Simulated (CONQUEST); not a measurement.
## Energy of BN along an even scaling of the cell

System: BN (8 atoms in the cell).
Method: Kohn-Sham DFT of a periodic cell, PBE, PseudoDojo NC PBE, no spin polarisation (CONQUEST 1.3).

The 7 runs differ only in the geometry, by an even scaling of the cell at fixed fractional positions. The structure derives from a Materials Project entry.

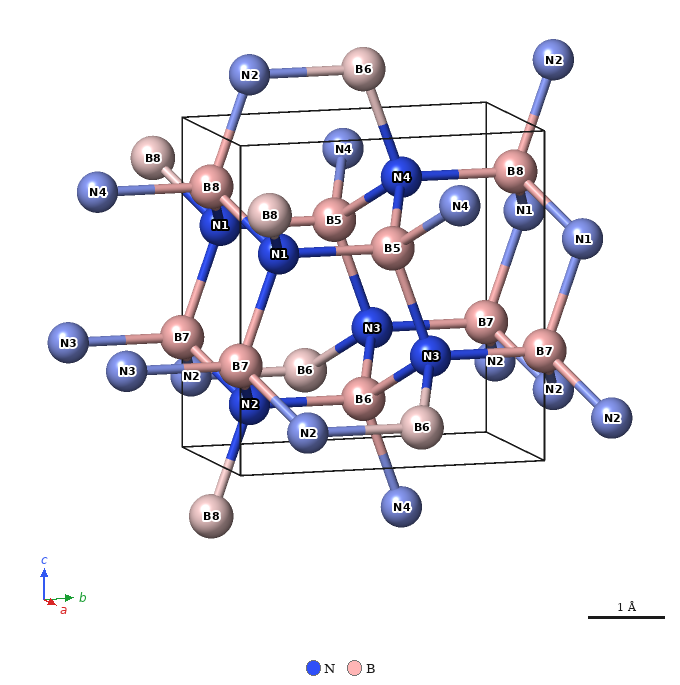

Figure 1. The structure of run 4 (ball-and-stick view of the cell of the calculation, seen slightly off an axis; neighbours outside the cell are drawn fainter; atoms are numbered from 1 in the order of the input).

### Input of run 4
```
IO.Title BN
IO.Coordinates coords.dat
IO.FractionalAtomicCoords T
IO.Iprint 2
IO.Iprint_init 1
General.NumberOfSpecies 2
General.PseudopotentialType hamann
AtomMove.TypeOfRun static
AtomMove.FullStress T
Grid.PointsAlongX 32
Grid.PointsAlongY 48
Grid.PointsAlongZ 48
DM.SolutionMethod diagon
Diag.MPMesh T
Diag.GammaCentred T
Diag.MPMeshX 10
Diag.MPMeshY 6
Diag.MPMeshZ 6
Diag.kT 0.00183747
minE.SCTolerance 1e-6
SC.MaxIters 100
IO.AtomChargeOutput T
%block ChemicalSpeciesLabel
1 14.010 N
2 10.810 B
%endblock
```

Command:
```bash
OMP_NUM_THREADS=1 Conquest
```

Lattice vectors (Å) and fractional positions of run 4:
```
   2.553940    0.000000    0.000000
   0.000000    4.226855    0.000000
   0.000000    0.000000    4.423553
N   0.000000  0.125276  0.666667
N   0.500000  0.125276  0.166667
N   0.000000  0.625276  0.333333
N   0.500000  0.625276  0.833333
B   0.000000  0.499724  0.666667
B   0.500000  0.499724  0.166667
B   0.000000  0.999724  0.333333
B   0.500000  0.999724  0.833333
```

Run 2 has the same physical settings and fractional positions; its lattice vectors (Å) are:
```
   2.519423    0.000000    0.000000
   0.000000    4.169728    0.000000
   0.000000    0.000000    4.363768
```

### Results, with one run withheld

```tsv
run	volume per atom (Å³)	free energy per atom, from the lowest run given (meV)	pressure (GPa)	gap on the mesh (eV)
1	5.611	30.92	27.62	5.28
2	5.730	?	?	?
3	5.850	3.89	9.17	5.34
4	5.969	0.00	1.26	5.36
5	6.088	1.79	−5.81	5.38
6	6.208	8.40	−12.07	5.40
7	6.327	19.72	−18.17	5.42
```

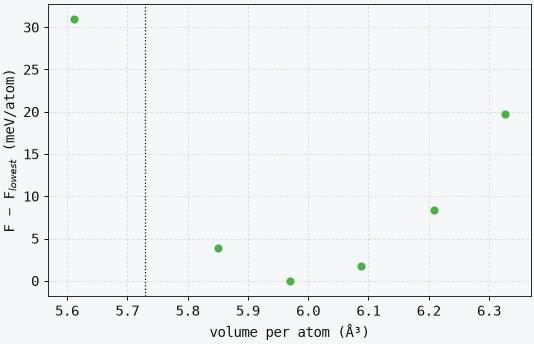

Figure 2. Free energy per atom of the runs given; the dotted line marks run 2.

Estimate the energy of run 2 from the others.

A cubic polynomial in V^(−2/3) (the Birch–Murnaghan form), fitted to the 6 runs given, misses them by at most 0.08 meV per atom. With x = V^(−2/3) − 0.30282 Å⁻², it reads F = −0.039712 − 118.23 x + 1.6858e+05 x² + 55843 x³ (meV per atom). At run 2 it gives 14.02 meV per atom, and the run itself gives 13.88. The slope of the fit gives a pressure −dF/dV of 17.99 GPa there, and the run prints 17.91 GPa. The two needn't agree exactly: the fit is approximate, and the printed stress is taken on a finite basis. The fit has its minimum at 5.991 Å³ per atom, where V d²F/dV² gives 368 GPa. Cell shape and fractional positions are held, so this is the stiffness under even scaling; the relaxed bulk modulus wasn't computed. The gap on the mesh goes, without turning, from 5.28 eV in run 1 to 5.42 eV in run 7; run 2 has 5.31 eV. These are gaps of this functional on this mesh, which can miss the band edges; they aren't the measured gap.

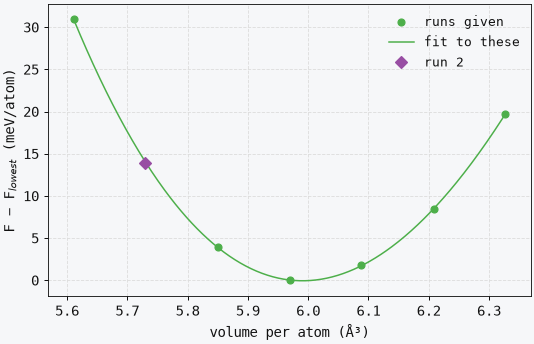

Figure 3. The fit and the withheld run.

### Some lines of the output (run 2)
```
[...]
      Using Fermi-Dirac smearing
          DFT Total Energy                 :       -53.449228510416347 Ha
          DFT Total Energy                 :       -53.557790250473282 Ha
          DFT Total Energy                 :       -53.563286412314184 Ha
          DFT Total Energy                 :       -53.563515201186448 Ha
          DFT Total Energy                 :       -53.563516169011848 Ha
          DFT Total Energy                 :       -53.563516627136664 Ha
          DFT Total Energy                 :       -53.563516660475393 Ha
      |* DFT total energy        =       -53.563516660475393 Ha
    force: Average pressure:     17.91362470 GPa
```

Notes: With a small basis of atomic orbitals these values can differ much from converged plane-wave results.

Run times: 7 timed runs behind this (PBE equation of state) needed 4.1 to 4.4 min of wall time each (median 4.3 min), on one thread of AMD EPYC 7B13 (Zen 3). The hosts were shared with other jobs, which can slow a run.
